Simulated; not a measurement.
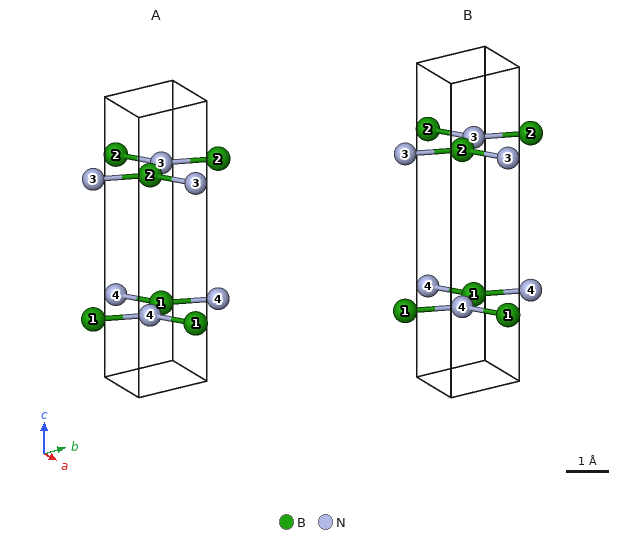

Two geometries of a crystal of BN (set up in P6_3/mmc), drawn at one scale. One is the start of a relaxation, the other its converged end. A ball-and-stick model of the cell of the calculation, seen slightly off an axis.

The calculation used DFT r2SCAN, scalar-relativistic, plane waves, PAW. (plane-wave cutoff 500 eV; k-point mesh 12 × 12 × 4; occupations gaussian; smearing width 0.02 eV; no spin polarisation; cell and atoms relaxed; force threshold 0.005 eV/Å; at most 80 steps)

### Which geometry has the lower energy?

Structure A is the relaxed one. The energy falls by 6.1 meV per atom in 4 accepted moves (5 points after the start). All forces vanish by symmetry, so only the cell relaxes. Pressure: −3.25 GPa at the start and 0.00 GPa at the end. The SCF was repeated once at an unchanged geometry on a basis and grid sized afresh for the cell, which shifted the energy by 0.4 meV per atom at most. The atoms keep their places relative to the cell (all moves are under 0.005 Å). The volume changes by −11.6 %, with a = b 2.512 → 2.501 Å (−0.5 %), c 7.707 → 6.874 Å (−10.8 %). Among the contacts that change: B1–N4 1.451 → 1.444 Å. The space group stays P6_3/mmc (No. 194).

Limits of the set-up: without a dispersion correction the spacing of layers or molecules that only dispersion holds together is unreliable.

Cost: a run of the r2SCAN cell relaxation behind this (4 atoms in its input) needed 26 s of wall time on one thread of Arm Neoverse V1, with a peak memory of 0.43 GiB. Command: `dft run input.yaml --threads 1 --pin off --max-ram 2560MiB --backend cpu --events-out ev --progress --plain --runs-dir out`. The host was shared, and the program was a development build.
